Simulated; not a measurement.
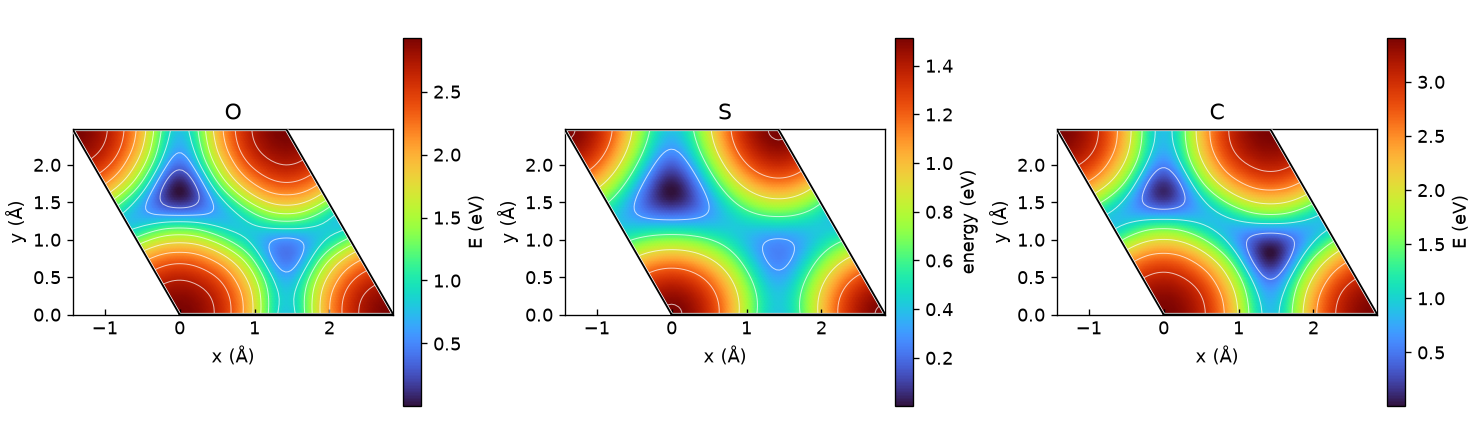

Three maps of one series, each from its own lowest grid point and on its own colour scale; the adsorbate changes from map to map. Adsorbates on an Al(001) slab cut from the P6_3/mmc phase, its upper half relaxed before the scan (36 atoms of substrate and one adsorbate in a 2 × 2 cell). 
- The adsorbate is moved over the surface cell; relaxed at each place: the height of the adsorbate's atoms; substrate rigid; the origin of the map has the adsorbate above Al33.
- Places are given modulo a cell vector. The map is drawn in real space over the plane of the surface.
- The grid has 6 × 6 points.
- Places are given in fractions of the 1 × 1 surface cell.
- All energies are given in eV relative to the lowest grid point.
- Theory: DFT PBE, scalar-relativistic, plane waves, PAW. Settings: cutoff 420 eV, k-mesh 6×6×1, gaussian smearing 0.1 eV, no spin polarisation.

The picture shows a smooth colour map with a few white contour lines, the outline of one cell of the plane. Between grid points the surface is interpolated.

The span runs from the lowest to the highest grid point.

| adsorbate | lowest grid point | span (eV) | height there (Å) |
| --- | --- | --- | --- |
| O | a threefold hollow over a third-layer Al atom | 2.93 | 0.84 |
| S | a threefold hollow over a third-layer Al atom | 1.52 | 1.67 |
| C | a threefold hollow over a second-layer Al atom | 3.41 | 0.97 |

Question: One more map of the series was computed, for the adsorbate Cl. What do you expect for it?

Answer: The computed span is 0.17 eV, the smallest of the series. The lowest grid point is the top site over a surface Al atom, unlike the other maps. The height there is 2.24 Å.

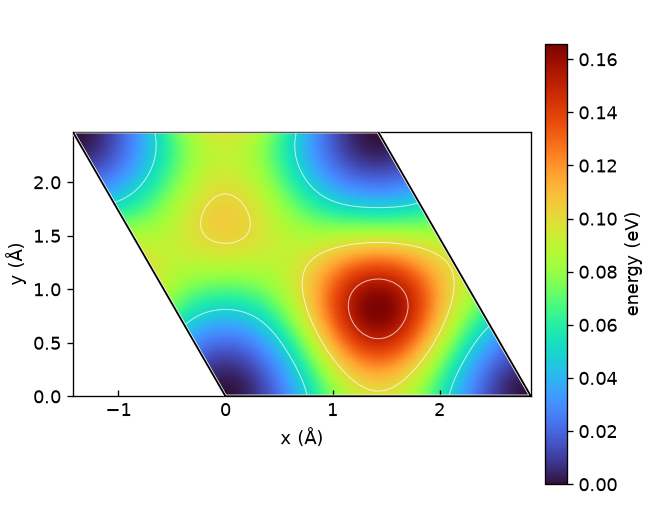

The map for Cl.

PAW datasets: the set soft_1.

Run times: 4 timed runs behind this (inputs of 37 atoms) needed 5.8 to 25 min of wall time each, on 4 threads of various AMD EPYC, Arm Neoverse and Intel Xeon processors. Launch command: `dft run input.yaml --threads 4 --pin off --max-ram 12288MiB --backend cpu --events-out ev --progress --plain --runs-dir out`. The hosts were shared, so the times are rough. The program was a development build.
